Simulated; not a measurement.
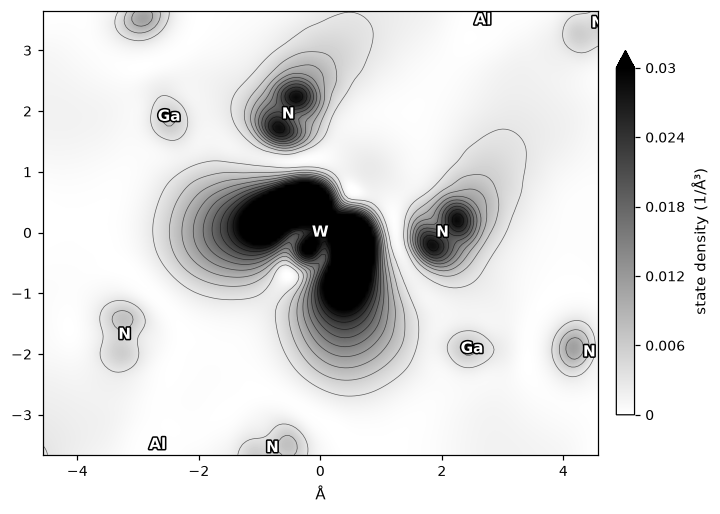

*W on an aluminium site in Al3GaN4 (64-site supercell, relaxed). Density of the Kohn–Sham states between −0.25 and +0.25 eV from the Fermi level, scaled to one electron: a map on a plane through the defect site (centre) and two of its neighbours; periodic copies of the defect may show near the edges.*

Host space group P-43m; k mesh 2×2×2, Gaussian smearing of 0.05 eV; spin-polarised. The host cell comes from a database of computed structures, not from a measurement. Periodic copies of the defect are only 8.8 Å apart, so its states may overlap. The defect started at one place with small seeded moments; other sites and spin states weren't tried.

Computed with DFT PBE, scalar-relativistic, plane waves, PAW.

Core electrons are frozen (PAW), so the fields are smoothed inside the atomic spheres.

### Describe this state.

The summed density of these states is partly localised: about 55 % of it stands above the even share that like atoms far from the site hold, and about 50 % lies on the five atoms within 2.1 Å of the site, out of 64. The largest shares are on the W atom at the site (25 %) and four N atoms 2.0 Å from the site (25 % together).
Shares are sums over atomic cells sized by the Bader volumes.
The cell has no gap at its Fermi level, and in so small a cell a shallow state also piles up near the site, so this doesn't show a bound level.
Projected on a minimal set of atomic orbitals, a measure other than the cells, its character is W 5d (25 %), Al 3p (25 %) and N 2p (20 %).
The window holds 2.2 one-electron states a cell.
The perfect supercell's gap on this k mesh is 3.5 eV (semilocal functionals narrow gaps, and a coarse mesh can miss the band edges).

Time and hardware: 4 timed runs behind this (inputs of 64 atoms) needed 7.7 s to 3.2 min of wall time each, on 8 threads of Arm Neoverse V1. Launch command: `dft run input.yaml --threads 8 --pin off --max-ram 16384MiB --backend cpu --events-out ev --progress --plain --runs-dir out`. The machines were shared with other jobs. The program was a development build.
